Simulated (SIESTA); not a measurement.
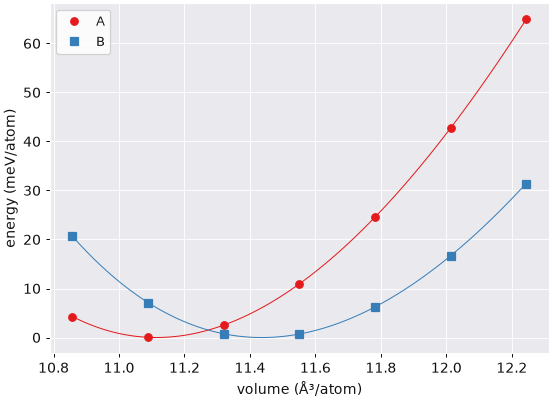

The figure compares two calculations of the energy against volume, each curve from its own zero. The first is for SnO₂, space group Pa-3 (No. 205).

The cell holds 12 atoms.

Method: DFT in numerical atomic orbitals with pseudopotentials, no spin polarisation; energies at scaled volumes of the given cell, shape and fractions fixed, counted from the fit's minimum, third-order Birch-Murnaghan fit (SIESTA 5.4.2). Level: PBEsol.

k mesh 4×4×4; occupations Fermi–Dirac; smearing width 0.05 eV; potentials PseudoDojo 0.4 standard, converted to PSML, two zetas on semicore shells; program settings basis DZP, mesh cutoff 800 Ry.

In the second, the level changes from PBEsol to LDA.

> Which of A and B is the second calculation, and what did the change do?

A. The equilibrium volume falls from 11.44 to 11.11 Å³/atom (−2.9 %) and the bulk modulus rises from 203 to 221 GPa (+8.9 %).

For both, limits of the calculation: mulliken charges of long orbitals; the atomic fractions, and in a volume scan the shape, are frozen while scaling, which makes layered, chain and framework solids too stiff.

V0 and the bulk modulus come from third-order Birch–Murnaghan fits.

Wall time of the runs with 12 atoms in the input: LDA single point (7 runs), 3.6 to 4.7 min each; PBEsol single point (7 runs), 3.7 to 4.8 min each; LDA equation of state, 29 min; PBEsol equation of state, 31 min. They ran on one thread of Arm Neoverse V1. Each time covers all that its run computed. The hosts were shared, so the times are rough.
